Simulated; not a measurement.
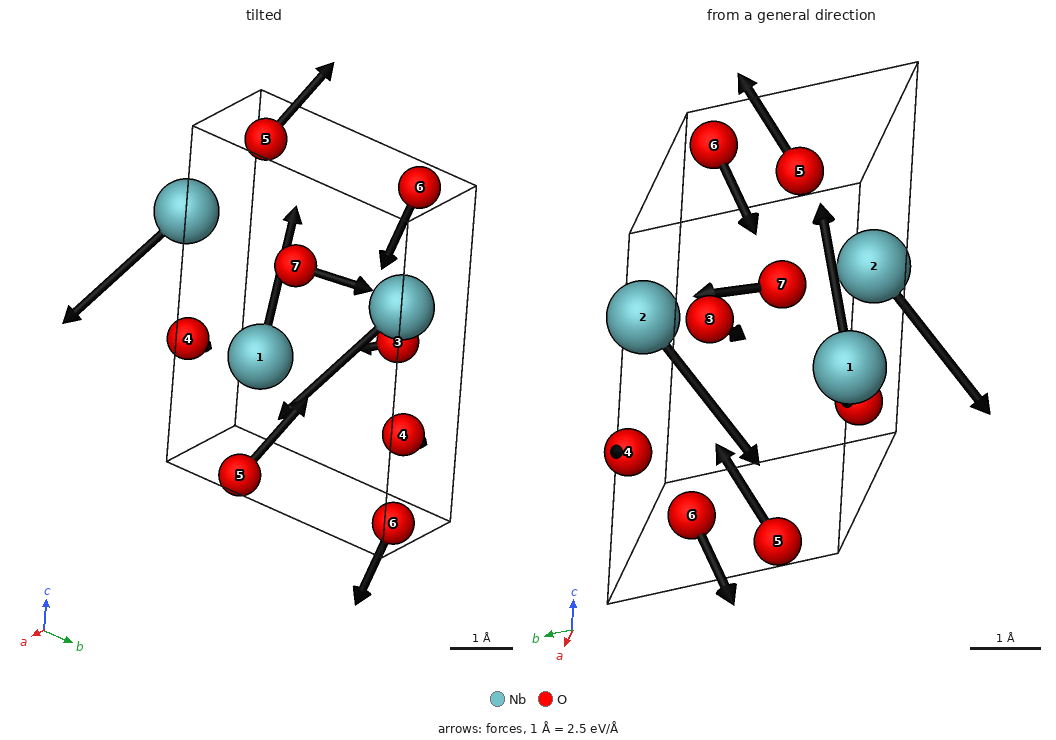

Shown here is a spheres-only view of the crystal, taken slightly off an axis and from a general direction. Atoms at the boundary of the cell (the run's own, in a reduced setting) (the box) are drawn once for each face, edge or corner they touch. The arrows are the computed forces on the atoms.

System: Nb2O5. All computed values are from the program, DFT PBEsol, scalar-relativistic, plane waves, PAW. Settings: 420 eV cutoff, k-points about 0.22 Å⁻¹ apart, Gaussian smearing of 0.05 eV, no spin polarisation.

Q: Has this structure been optimised to equilibrium?

A: No. The atoms still feel forces of up to about 5.6 eV/Å, far above a usual threshold of 0.01 to 0.03 eV/Å.

Origin of the cell: a structure listed in the Materials Project. The cell was then strained or its atoms displaced on purpose. The program was used for an electronic-structure calculation on it.

The PBEsol single point behind this (7 atoms in its input) took 21 s (wall time) on 2 threads of Arm Neoverse V2, with a peak memory of 0.58 GiB. The host was shared with other jobs. The program was a development build.
